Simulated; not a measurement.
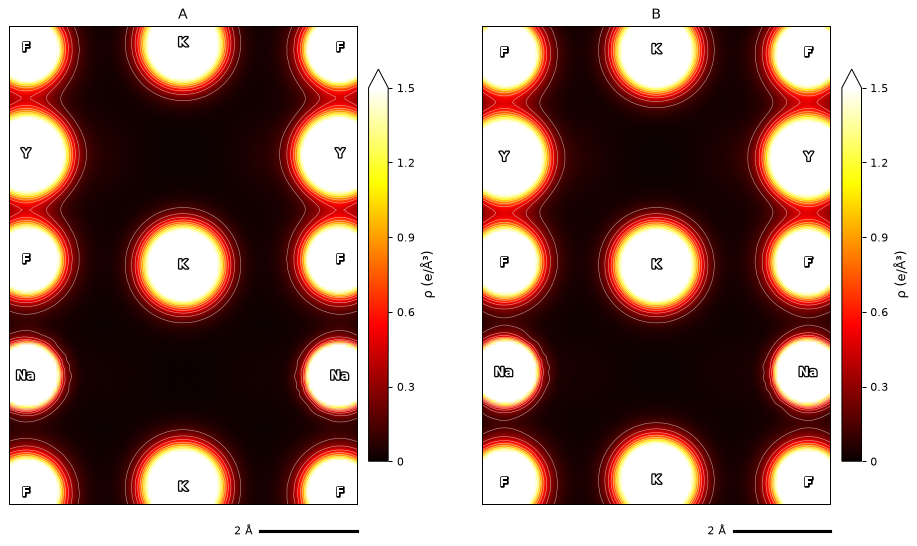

K₂NaYF₆. The valence pseudo-density of two cells that differ in size, on the (101̄) plane of each (indices in the axes of the calculation cell), at one length scale and on one colour scale; one has 17.6 and the other 19.4 Å³ an atom.

The calculation used DFT PBE, scalar-relativistic, plane waves, PAW.

The density is the valence pseudo-density of a PAW calculation; it isn't the true density close to the nuclei.

The larger cell:

```xyz
10
Lattice="0.0000 4.5934 4.5934 4.5934 0.0000 4.5934 4.5934 4.5934 0.0000" Properties=species:S:1:pos:R:3 pbc="T T T"
K     6.8901    6.8901    6.8901
K     2.2967    2.2967    2.2967
Na    4.5934    4.5934    4.5934
Y     0.0000    0.0000    0.0000
F     2.1929    4.5934    4.5934
F     4.5934    4.5934    2.1929
F     6.9939    4.5934    4.5934
F     4.5934    2.1929    4.5934
F     4.5934    6.9939    4.5934
F     4.5934    4.5934    6.9939
```

The smaller cell: a = 6.293 Å, b = 6.293 Å, c = 6.293 Å, α = 60.00°, β = 60.00°, γ = 60.00°.

> Which is the denser cell? Describe the effect of the change.

Panel B is the smaller cell, by 9 % in volume. From the larger cell to the smaller, the shortest K–F contact goes from 3.25 to 3.15 Å, and the density at its midpoint from 0.03 to 0.04 e/Å³; Na–F goes from 2.40 to 2.28 Å, and the density at its midpoint from 0.11 to 0.15 e/Å³; Y–F goes from 2.19 to 2.17 Å, and the density at its midpoint from 0.48 to 0.51 e/Å³; the pressure goes from −2.6 to 0.0 GPa; the Kohn–Sham gap goes from 5.9 eV to 6.3 eV.

Wall-clock times with 10 atoms in the input: PBE relaxation, 21 s; PBE cell relaxation, 32 s. They ran on 2 threads of AMD EPYC (Zen 3). Launch command: `dft run input.yaml --threads 2 --pin off --max-ram 5120MiB --backend cpu --events-out ev --progress --plain --runs-dir out`. Each time covers all that its run computed. The hosts were shared, so the times are rough. The program was a development build.
